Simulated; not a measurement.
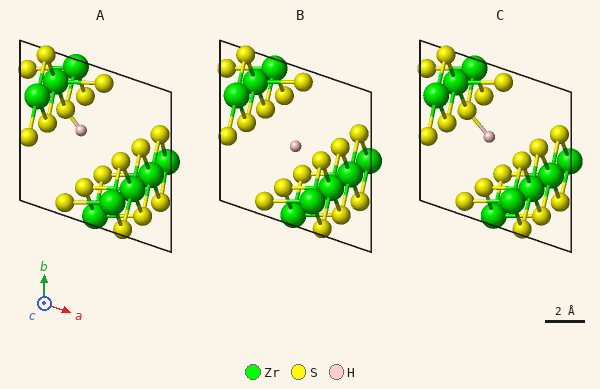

3 geometries from one relaxation of a defect cell of composition Zr8HS16, in shuffled order. The picture is a ball-and-stick view of the cell of the calculation (origin shifted), seen along the c axis.

Case: H interstitial, charge +0, atoms relaxed.

Method: DFT PBE, scalar-relativistic, plane waves, PAW. (plane-wave cutoff 420 eV; k-point mesh 2 × 2 × 2; occupations gaussian; smearing width 0.02 eV; mesh shifted by (0.5, 0.5, 0.5); collinear spin; atoms relaxed in a fixed cell; force threshold 0.02 eV/Å; at most 60 steps)

### Put them in the order of the run, from the start to the converged end.

B, C, A. They are steps 0, 3, 12, at +1.601 eV per cell of the calculation, +1.006 eV per cell of the calculation relative to the last. Over 10 accepted moves (12 points after the start) the energy falls by 1.601 eV per cell of the calculation. Largest force component: 0.29 eV/Å at the start, 0.0059 eV/Å at the end. The line search rejected the trial step at point 5 of the run, counted from 0. 1 step only repeated the SCF at the same geometry. The H atom moves most: 1.11 Å roughly along [−1 1 0]. Largest moves by element: H 1.11 Å, Zr 0.14 Å, S 0.10 Å. The lattice vectors keep their values. Near-neighbour distances that change, for instance: H–S 2.481 → 1.358 Å, S–Zr 2.574 → 2.705 Å, S–Zr 2.574 → 2.491 Å, S–Zr 2.574 → 2.622 Å. New near contacts form, among them: H–S (2.48 → 1.36 Å). Bond angles that change, for instance: Zr–S–Zr 91.4° → 99.1°, S–Zr–S 180.0° → 172.6°, S–Zr–S 88.6° → 83.9°. The run took 2.1 min on 4 threads of AMD EPYC 9R45 96-Core Processor (Zen 5) (shared host), peak memory 2 GiB.
